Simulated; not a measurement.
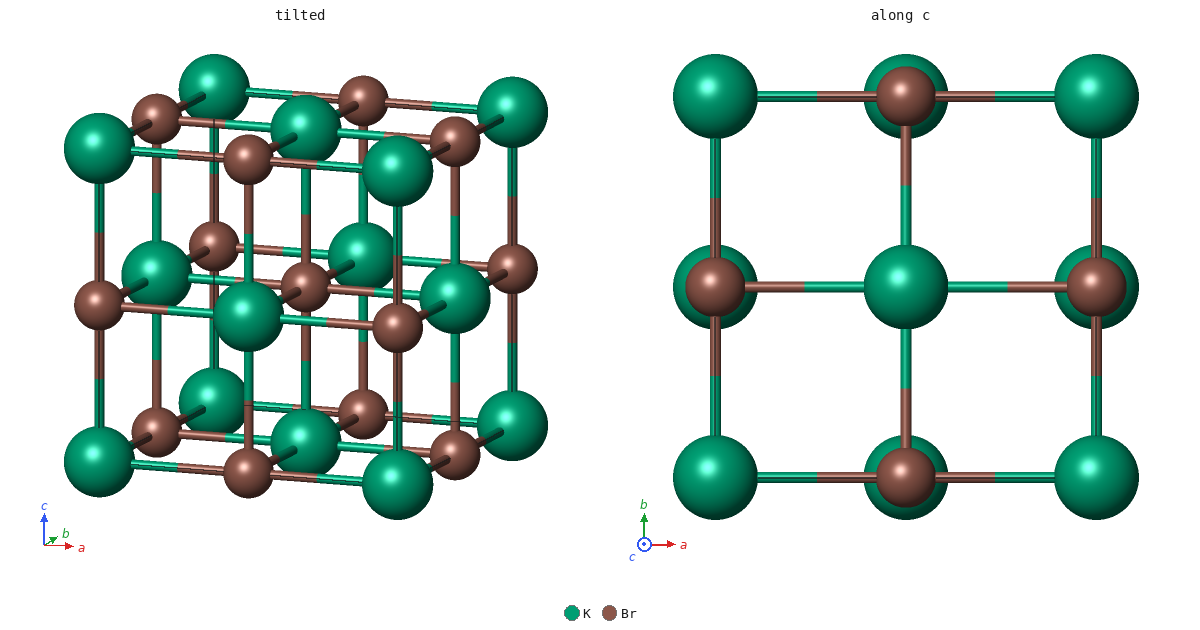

A ball-and-stick rendering, viewed slightly off an axis and along the c axis. The parallelepiped is the conventional unit cell. Cell: a = 6.71 Å, b = 6.71 Å, c = 6.71 Å, α = 90.00°, β = 90.00°, γ = 90.00°.

Provenance: a structure as deposited in the Crystallography Open Database. Earlier steps of the study, as a rule a relaxation of our own, may have changed the cell and positions, so they can lie some per cent off the listed ones. It went into a calculation with the program.

Describe the crystal.

Answer. It has the composition KBr. It is face-centred cubic, space group Fm-3m (No. 225). Its structure type: rock salt (NaCl type). One cell contains 4 K, 4 Br, 8 atoms in all. The neighbours of K are six Br in an octahedral arrangement at about 3.4 Å. Br is linked to six K in an octahedral arrangement at about 3.4 Å. The bonds build a three-dimensional framework.

Setup: unnamed code, DFT PBE, scalar-relativistic, plane waves, PAW; plane waves up to 420 eV, k-points about 0.16 Å⁻¹ apart, Gaussian smearing of 0.05 eV, no spin polarisation.

What is the electronic character?

Answer. An insulator at this level, with a gap of 4.31 eV, direct.

How charged are the atoms, by the Bader scheme?

Answer. K +0.83 e; Br -0.83 e.

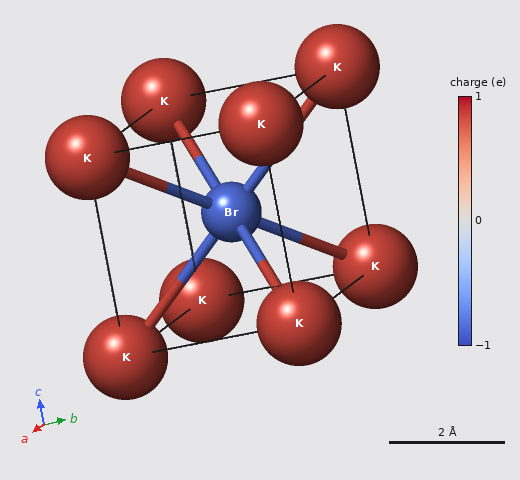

The atoms coloured by those charges. The run's cell of 2 atoms is drawn, so axes and origin can differ from the first picture.

Is this an equilibrium geometry for the method given?

Answer. Yes. All forces vanish to within 0.01 eV/Å. The pressure is 0.0 GPa, close to zero.

Run time: a run of the PBE single point behind this (2 atoms in its input) took 3.8 s of wall time on 4 threads of Arm Neoverse V2, with a peak memory of 0.36 GiB. Command: `dft run input.yaml --threads 4 --pin off --max-ram 7168MiB --backend cpu --events-out ev --progress --plain --runs-dir out`. The host was shared, so the time is rough. The program was a development build.
